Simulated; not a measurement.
Here is a crystal structure:

```cif
data_structure
_symmetry_space_group_name_H-M 'P 1'
_symmetry_Int_Tables_number 1
_cell_length_a 2.8401
_cell_length_b 5.2931
_cell_length_c 4.6249
_cell_angle_alpha 90.000
_cell_angle_beta 90.000
_cell_angle_gamma 90.000
_cell_volume 69.53
loop_
_atom_site_label
_atom_site_type_symbol
_atom_site_fract_x
_atom_site_fract_y
_atom_site_fract_z
_atom_site_occupancy
Ti1 Ti 0.00000 0.34491 0.25000 1
Ti2 Ti 0.50000 0.15509 0.75000 1
Ti3 Ti 0.50000 0.84491 0.25000 1
Ti4 Ti 0.00000 0.65509 0.75000 1
```

Characterise the structure given above.

The element is titanium. It is base-centred orthorhombic, space group Cmcm (No. 63). The cell holds four atoms. The neighbours of Ti are twelve Ti in an anticuboctahedral arrangement at 2.84 to 3.00 Å. The bonds build a three-dimensional framework.

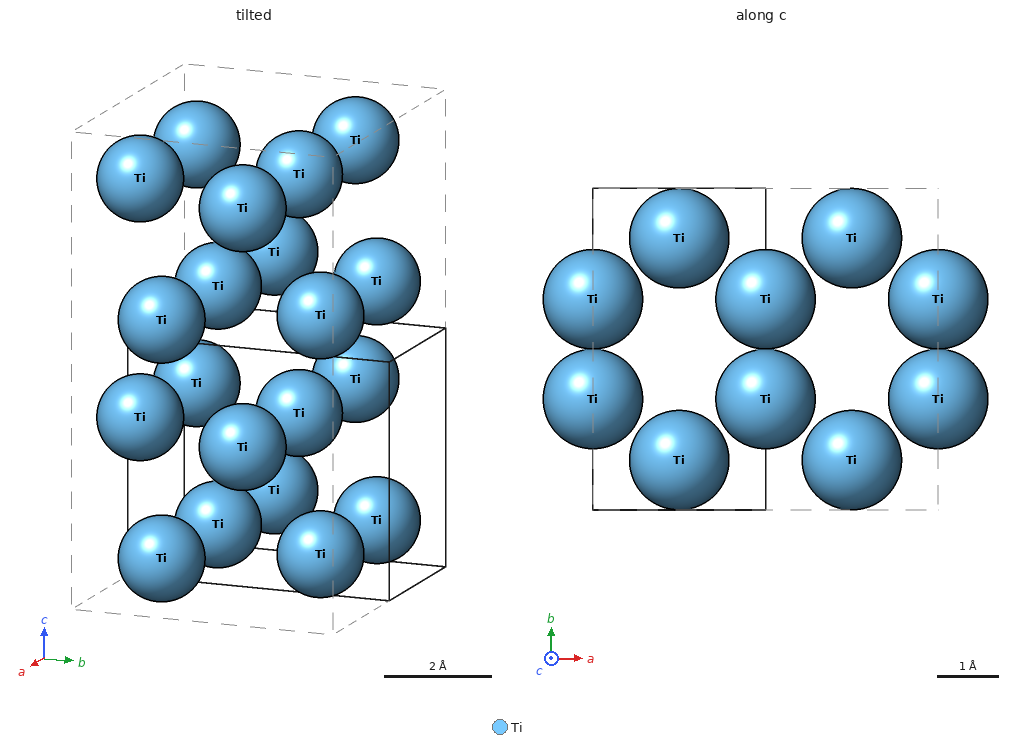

A spheres-only rendering, viewed slightly off an axis and along the c axis. A 2×1×2 array of cells is drawn; the conventional unit cell has the solid edges.

Its origin is a measured structure from the Crystallography Open Database. It was relaxed with the program, DFT PBE, scalar-relativistic, plane waves, PAW under a constraint or pressure on the cell, so some stress remains.

Time and hardware: the PBE cell relaxation behind this (8 atoms in its input) needed 28 s (wall time) on 8 threads of Intel Xeon Platinum 8488C (Sapphire Rapids), with a peak memory of 1.1 GiB. Command: `dft run input.yaml --threads 8 --pin off --max-ram 20480MiB --backend cpu --events-out ev --progress --plain --runs-dir out`. The host was shared with other jobs. The program was a development build.
